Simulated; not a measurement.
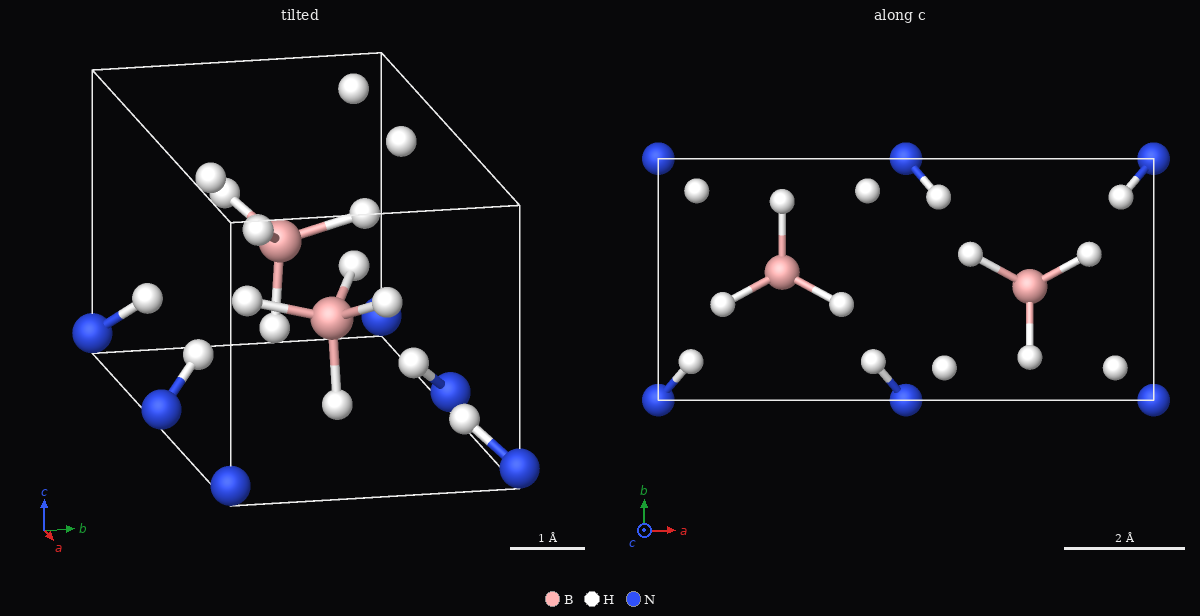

Drawn in the ball-and-stick manner and seen slightly off an axis and along the c axis. Thin lines show the conventional unit cell, with boundary atoms drawn in all their periodic places.

BH8N, space group Pma2 (No. 28), a = 8.290 Å, b = 4.041 Å, c = 3.991 Å, α = 90.00°, β = 90.00°, γ = 90.00°. The model was built from a structure listed in the Materials Project. Earlier steps of the study, as a rule a relaxation of our own, may have changed the cell and positions, so they can lie some per cent off the listed ones. The program was used for an electronic-structure calculation on it.

This one geometry was computed with an electronic-structure code (DFT, plane waves, PAW) at four levels of theory: PBE0, PBE, r2SCAN and HSE06.

Which level gives the highest pressure at this volume, and what does that say about its equilibrium volume?

Highest: PBE (2.7 GPa), which points to the largest equilibrium volume. Lowest, with the smallest volume: PBE0 (0.7 GPa), r2SCAN (0.3 GPa) and HSE06 (0.7 GPa). Levels within 0.5 GPa of each other can't be told apart.

How does the band gap change with the level of theory?

PBE: a gap of 5.65 eV, direct; r2SCAN: a gap of 6.14 eV, direct; HSE06: a gap of 6.96 eV, direct; PBE0: a gap of 7.71 eV, direct.

Collect the results in a table.

| level | cutoff (eV) | k-mesh of the run's cell | gap (eV) | pressure (GPa) |
| --- | --- | --- | --- | --- |
| PBE0 | 420 | 2×4×4 | 7.71 | 0.7 |
| PBE | 420 | 4×6×6 | 5.65 | 2.7 |
| r2SCAN | 500 | 4×6×6 | 6.14 | 0.3 |
| HSE06 | 420 | 2×4×4 | 6.96 | 0.7 |

Gaps are taken on the k-mesh, the band path or extra points of each run.

Wall-clock times with 20 atoms in the input: r2SCAN single point, 3.5 s; PBE band structure, 4.9 s; HSE06 single point, 20 s; PBE0 single point, 38 s. They ran on one NVIDIA H100 GPU, with 2 threads of AMD EPYC 7R13 (Zen 3). The times give a sense of scale, and aren't a controlled comparison. The hosts were shared, and the program was a development build.
